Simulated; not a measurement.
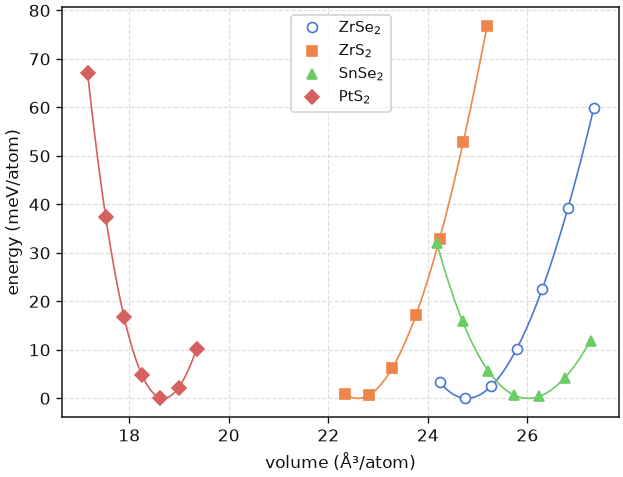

The plot gives the computed energy against volume, with one curve for each compound, for PtS₂, SnSe₂, ZrS₂ and ZrSe₂ (all in space group P-3m1 (No. 164)).

Method: all-electron LAPW DFT, no spin polarisation; energies at scaled volumes of the given cell, shape and fractions fixed, counted from the fit's minimum, third-order Birch-Murnaghan fit. Level: LDA.

occupations Fermi–Dirac; smearing width 0.05 eV; potentials all electron LAPW, scalar relativistic.

Settings that differ: ZrSe2: k mesh 8×8×5; ZrS2: k mesh 8×8×5; SnSe2: k mesh 8×8×5; PtS2: k mesh 9×9×5.

> Order the curves by fitted equilibrium volume, smallest first.

PtS₂ 18.689, ZrS₂ 22.593, ZrSe₂ 24.784, SnSe₂ 26.015 Å³/atom.

> Order the curves by fitted bulk modulus, smallest first.

SnSe₂ 69.1, ZrSe₂ 86.5, ZrS₂ 99.4, PtS₂ 147.3 GPa.

Note: spin-orbit coupling left out, heavy elements (PtS2); the atomic fractions, and in a volume scan the shape, are frozen while scaling, which makes layered, chain and framework solids too stiff.

The computed values:

ZrSe₂:
```json
{"volume (Å³/atom)": "24.24", "energy (meV/atom)": "3.39"}
{"volume (Å³/atom)": "24.75", "energy (meV/atom)": "0.01"}
{"volume (Å³/atom)": "25.27", "energy (meV/atom)": "2.47"}
{"volume (Å³/atom)": "25.78", "energy (meV/atom)": "10.18"}
{"volume (Å³/atom)": "26.30", "energy (meV/atom)": "22.61"}
{"volume (Å³/atom)": "26.82", "energy (meV/atom)": "39.29"}
{"volume (Å³/atom)": "27.33", "energy (meV/atom)": "59.79"}
```

ZrS₂:
```json
{"volume (Å³/atom)": "22.34", "energy (meV/atom)": "0.92"}
{"volume (Å³/atom)": "22.81", "energy (meV/atom)": "0.65"}
{"volume (Å³/atom)": "23.29", "energy (meV/atom)": "6.28"}
{"volume (Å³/atom)": "23.76", "energy (meV/atom)": "17.23"}
{"volume (Å³/atom)": "24.24", "energy (meV/atom)": "32.95"}
{"volume (Å³/atom)": "24.71", "energy (meV/atom)": "52.95"}
{"volume (Å³/atom)": "25.19", "energy (meV/atom)": "76.80"}
```

SnSe₂:
```json
{"volume (Å³/atom)": "24.18", "energy (meV/atom)": "32.01"}
{"volume (Å³/atom)": "24.70", "energy (meV/atom)": "15.90"}
{"volume (Å³/atom)": "25.21", "energy (meV/atom)": "5.68"}
{"volume (Å³/atom)": "25.73", "energy (meV/atom)": "0.71"}
{"volume (Å³/atom)": "26.24", "energy (meV/atom)": "0.41"}
{"volume (Å³/atom)": "26.76", "energy (meV/atom)": "4.29"}
{"volume (Å³/atom)": "27.27", "energy (meV/atom)": "11.91"}
```

PtS₂:
```json
{"volume (Å³/atom)": "17.17", "energy (meV/atom)": "67.19"}
{"volume (Å³/atom)": "17.53", "energy (meV/atom)": "37.32"}
{"volume (Å³/atom)": "17.90", "energy (meV/atom)": "16.83"}
{"volume (Å³/atom)": "18.26", "energy (meV/atom)": "4.72"}
{"volume (Å³/atom)": "18.63", "energy (meV/atom)": "0.09"}
{"volume (Å³/atom)": "18.99", "energy (meV/atom)": "2.18"}
{"volume (Å³/atom)": "19.36", "energy (meV/atom)": "10.25"}
```

Time and hardware: 4 timed runs behind this (LDA equation of state; inputs of 3 atoms) took 50 s to 1.8 min of wall time each, on 2 threads of various AMD EPYC, Arm Neoverse and Intel Xeon processors. The hosts were shared, and the program was a development build.
